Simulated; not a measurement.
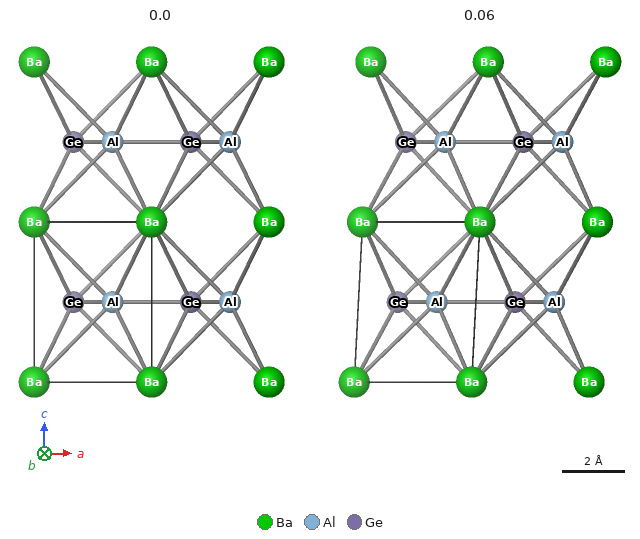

Crystalline BaAlGe (set up in P-6m2), under shear of c along a (cell held, atoms relaxed), with energies (extrapolated to zero smearing) counted from the relaxed crystal, which is the row at zero. The picture shows the first and the last member. Style: ball-and-stick. Shown: the cell of the calculation, repeated 2 × 1 × 2 with one cell outlined, along the b axis.

Computed with an electronic-structure code: DFT PBE, scalar-relativistic, plane waves, PAW. Set-up: plane-wave cutoff 420 eV; k-point mesh 12 × 12 × 8; occupations gaussian; smearing width 0.1 eV; no spin polarisation; atoms relaxed in a fixed cell; force threshold 0.008 eV/Å.

| strain | energy (meV/atom) | a (Å) | c (Å) |
| --- | --- | --- | --- |
| 0.0 | 0.00 | 4.382 | 5.174 |
| 0.01 | 0.30 | 4.382 | 5.174 |
| 0.02 | 1.19 | 4.382 | 5.175 |
| 0.03 | 2.68 | 4.382 | 5.176 |
| 0.04 | ? | ? | ? |
| 0.06 | 10.68 | 4.382 | 5.183 |

**Estimate the missing row from the others, and compare with the calculation.**

A parabola through three neighbouring rows (0.02, 0.03, 0.06) gives, with Lagrange weights, (−0.5000)(1.19) + (1.3333)(2.68) + (0.1667)(10.68) = 4.76 meV/atom. The calculation gives 4.75 meV/atom (a = 4.382 Å, c = 5.178 Å). The estimate is 0.01 meV/atom too high. From the first member to the last: Al–Ba 3.618 → 3.715 Å, Ba–Ge 3.618 → 3.714 Å, Ba–Ge 3.618 → 3.526 Å.

The whole series:

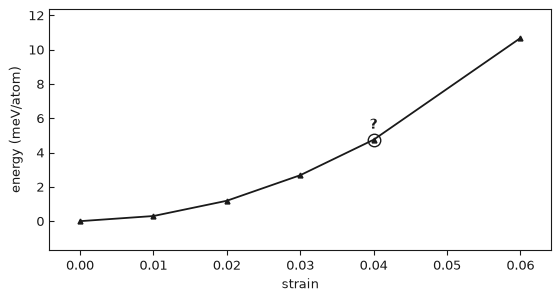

Wall times with 3 atoms in the input, where recorded: PBE single point, 15 s; PBE relaxation (5 runs), 2 to 2.2 min each. They ran on one thread (processor not recorded). Each time covers all that its run computed. The program was a development build.
